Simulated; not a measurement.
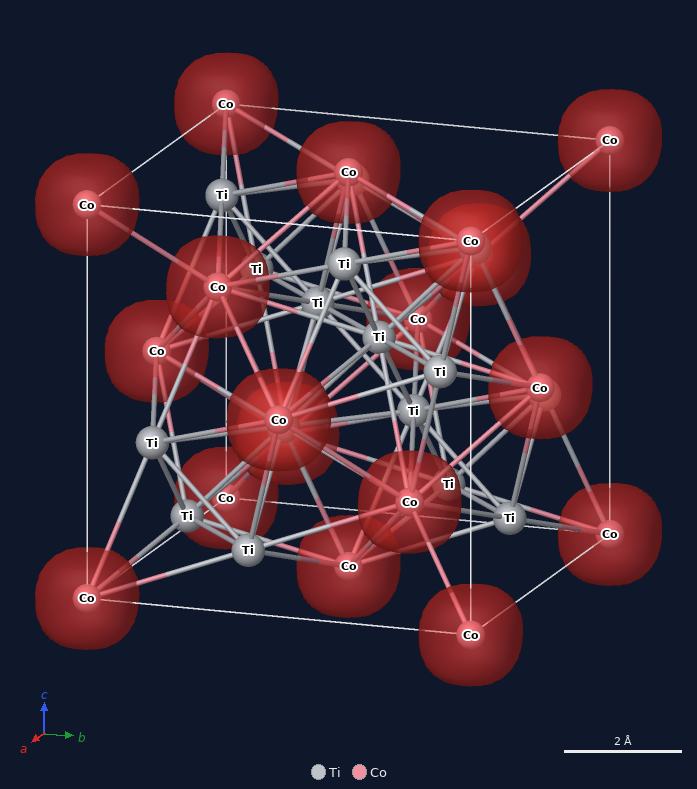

Ti2Co. Isosurfaces of the spin density at +0.04 (red) and −0.04 e/Å³ (blue), seen slightly off an axis. Sticks mark near contacts.

Space group Fd-3m; spin-polarised.

The calculation used DFT PBEsol, scalar-relativistic, plane waves, PAW.

> Describe the spin distribution.

The largest spin moments sit on Co: +1.0 μB (×8) in one cell of 24 atoms: parallel moments (a ferromagnetic arrangement) in this solution. The cell of the calculation (6 atoms) carries 1.9 μB of net spin moment. Only one sign reaches the isovalue.

Run time: a run of the PBEsol cell relaxation behind this took 1.8 min of wall time on one thread of Intel Xeon 6975P-C (Granite Rapids). Shared host; development build.
